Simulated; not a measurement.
## Electronic structure of W3O in real space

Input file:

```
crystal:
  lattice:
    - [4.8845028706, 0.0, 0.0]
    - [0.0, 4.8845028706, 0.0]
    - [0.0, 0.0, 4.8845028706]
  atoms:
    - { symbol: W, position: [0.5004345322, 0.75, 0.0] }
    - { symbol: W, position: [-0.0004345322, 0.5004345322, 0.75] }
    - { symbol: W, position: [0.25, -0.0004345322, 0.5] }
    - { symbol: W, position: [0.5004345322, 0.25, 0.0] }
    - { symbol: W, position: [-0.0004345322, 0.5004345322, 0.25] }
    - { symbol: W, position: [0.75, -0.0004345322, 0.5] }
    - { symbol: O, position: [0.5188194959, 0.5188194959, 0.5] }
    - { symbol: O, position: [-0.0188194959, -0.0188194959, 0.0] }
basis:
  ecutwfc: 420
kpoints:
  mp_grid: { grid: [8, 8, 8] }
hamiltonian:
  xc: pbe
scf:
  occupations: { method: gaussian, width: 0.15 }
output:
  forces: true
  stress: true
  eigenvalues: true
  write_density: true
  write_potential: true
  elf: true
  volumetric_format: npy
```

Command:

```sh
dft run input.yaml --threads 2 --pin off --max-ram 5120MiB --backend cpu --events-out ev --progress --plain --runs-dir out
```

Below, planes, directions and counts refer to the conventional cell (a = 4.88 Å, b = 6.91 Å, c = 6.91 Å, α = 90.00°, β = 90.00°, γ = 90.00°).

Space group Ama2; a cell that goes back to a database of computed crystals (as listed there, or changed since), not necessarily the ambient phase; not relaxed (largest force 0.6 eV/Å).

Computed with an electronic-structure code, DFT PBE, scalar-relativistic, plane waves, PAW.

The density is the valence pseudo-density of a PAW calculation; it isn't the true density close to the nuclei.

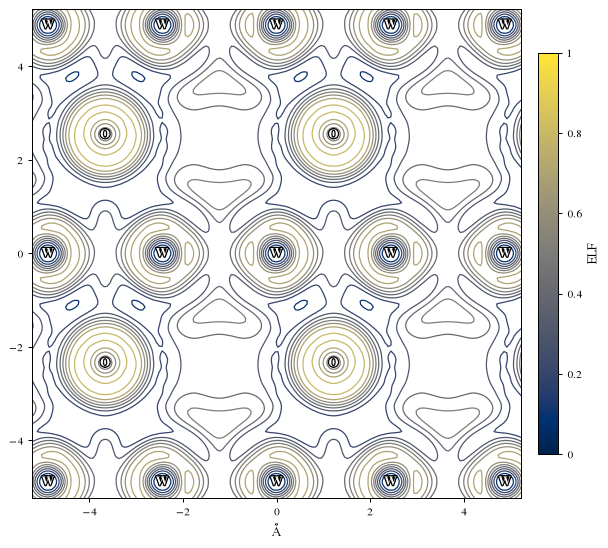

Figure 1. Electron localisation function on the (011̄) plane of the conventional cell.

What does the map show?

- The plane passes through W and O nuclei.
- W–W (2.44 Å): the ELF is about 0.40 at the midpoint.
- W–O (2.65 Å): the ELF is about 0.10 at the midpoint: no shared electron pair shows on this line.
- W–O (2.82 Å): the ELF is about 0.10 at the midpoint: no shared electron pair shows on this line.
- The features right at W lie inside the PAW spheres, where the map follows smoothed inner orbitals and isn't to be read closely.

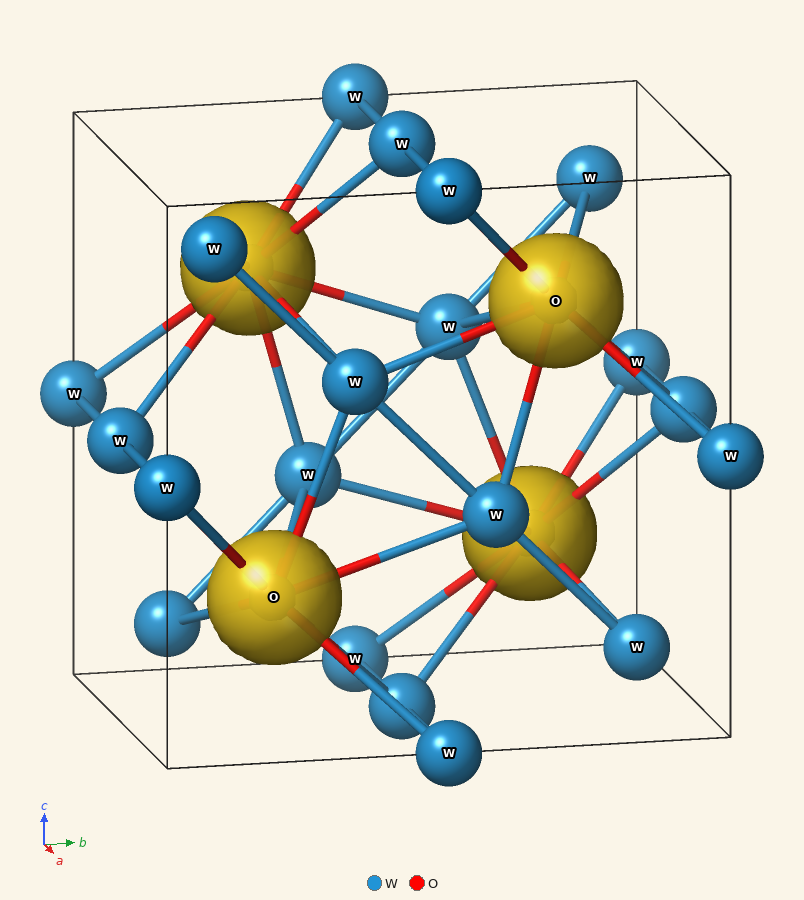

Figure 2. Isosurface of the ELF at 0.65 (yellow), seen slightly off an axis. Core shells and regions of very low density are left out. Sticks mark near contacts.

Where are the electrons localised?

At this value the surface marks out four regions wrapped around O (the valence shell of each), counted in one cell of 16 atoms. Regions shared between cells count once. Profiles from the grid: W–O (2.61 Å): the ELF is about 0.10 at the midpoint; no localised pair shows between them.

Metal or insulator at this level of theory?

It has no gap at the Fermi level in this calculation; for some compounds with open d or f shells that is a failure of the functional, or of the magnetic order tried, and not a property.

Time and hardware: the PBE single point behind this (8 atoms in its input) took 67 s of wall time on 2 threads of Intel Xeon at 2.5 GHz (Skylake/Cascade Lake), with a peak memory of 0.73 GiB. The host was shared with other jobs. The program was a development build.
